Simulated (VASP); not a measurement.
```xyz
8
Lattice="4.5643 0.0000 0.0000 0.0000 0.0000 -4.5643 0.0000 4.5643 0.0000" Properties=species:S:1:pos:R:3 pbc="T T T"
Ru    2.2821    0.0000   -2.2821
Ru    0.0000    2.2821   -2.2821
Ru    0.0000    0.0000    0.0000
Ru    2.2821    2.2821    0.0000
N     3.4232    1.1411   -3.4232
N     1.1411    3.4232   -3.4232
N     1.1411    1.1411   -1.1411
N     3.4232    3.4232   -1.1411
```

Space group F-43m; a cell that goes back to a database of computed crystals (as listed there, or changed since), not necessarily the ambient phase; computed pressure about −11 GPa in this cell.

Method: Kohn-Sham DFT of a periodic cell, PBEsol, VASP PAW PBE potentials, recommended in VASP.

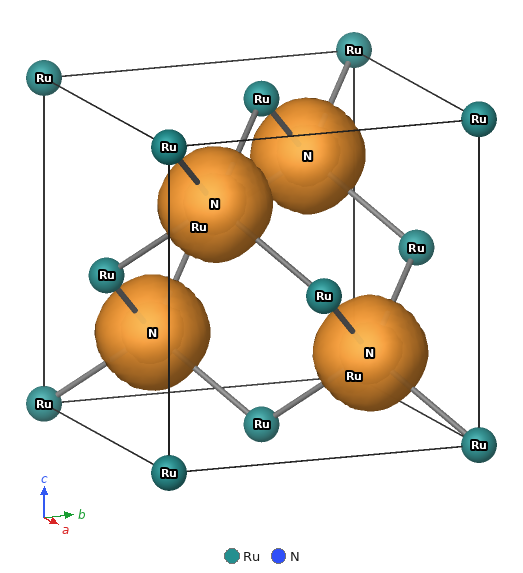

RuN. Isosurface of the ELF at 0.7 (orange), seen slightly off an axis. Core shells and regions of very low density are left out. Sticks mark near contacts.

Identify the bonds, lone pairs and shells in this picture.

The ELF exceeds this value in four regions wrapped around N (the valence shell of each), counted in one cell of 8 atoms. Any copies at cell faces, edges or corners count once. Along the contacts the grid gives the following. Ru–N (1.98 Å): the ELF peaks at about 0.85 in the valence shell of N, 0.6 Å from its nucleus, and is about 0.35 at the midpoint.

The PBEsol single point behind this (2 atoms in its input) took 31 s of wall time on one MPI rank of AMD EPYC 9R45 (Zen 5). Launch command: `mpirun -np 1 vasp_std > vasp.out`. The host was shared with other jobs.
